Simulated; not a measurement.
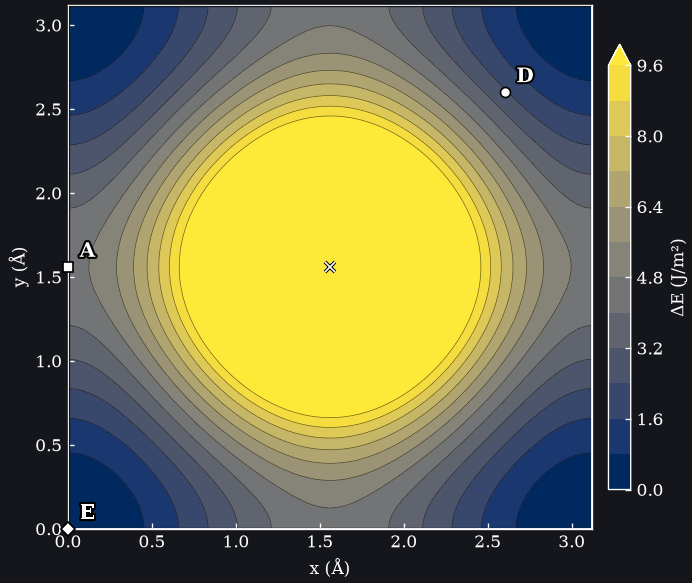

Al2Ru (I4/mmm, No. 139; 9 atoms in the cell). 
- Gamma surface: rigid slide across a plane, one fault a cell; the plane is (0 0 1) of the conventional cell, and the faces at the cut hold Al and Al.
- Places are given modulo a cell vector. The map is drawn in real space over the plane of the slide.
- Nothing is relaxed (rigid halves, spacing across the cut fixed).
- The grid has 12 × 12 points; 27 points were computed and 116 follow by symmetry. At 1 point there is no value (left out of the scan, as a rule where atoms come close).
- Energies are in J/m², from the lowest grid point.
- Theory: DFT PBEsol, scalar-relativistic, plane waves, PAW. Settings: cutoff 420 eV, k-mesh 12×12×3 in the order of the run's cell vectors, gaussian smearing 0.15 eV, no spin polarisation.

Drawn: filled contours, crosses at grid points without a value, the outline of one cell of the plane, one colour for all values above the top of the scale, lettered points. Between grid points the surface is interpolated.

Q: Is E the lowest point of the computed grid?

A: Yes. E, at (0/12, 0/12) of the cell vectors, has the lowest energy of the grid.

Q: What kind of point is each of A, D, E: minimum, saddle, maximum or slope?

A: A: saddle point; D: on a slope; E: minimum. (In these two coordinates alone; a stationary point may lie a little off the grid point.)

Q: Rank the lettered points by energy, lowest first.

A: E (0.0 J/m²), D (2.5 J/m²), A (4.6 J/m²).

PAW datasets: the set soft_1.

Time and hardware: the run behind this (9 atoms in its input) took 5.8 min on 4 threads of Arm Neoverse V2. Command: `dft run input.yaml --threads 4 --pin off --max-ram 8192MiB --backend cpu --events-out ev --progress --plain --runs-dir out`. The host was shared, and the program was a development build.
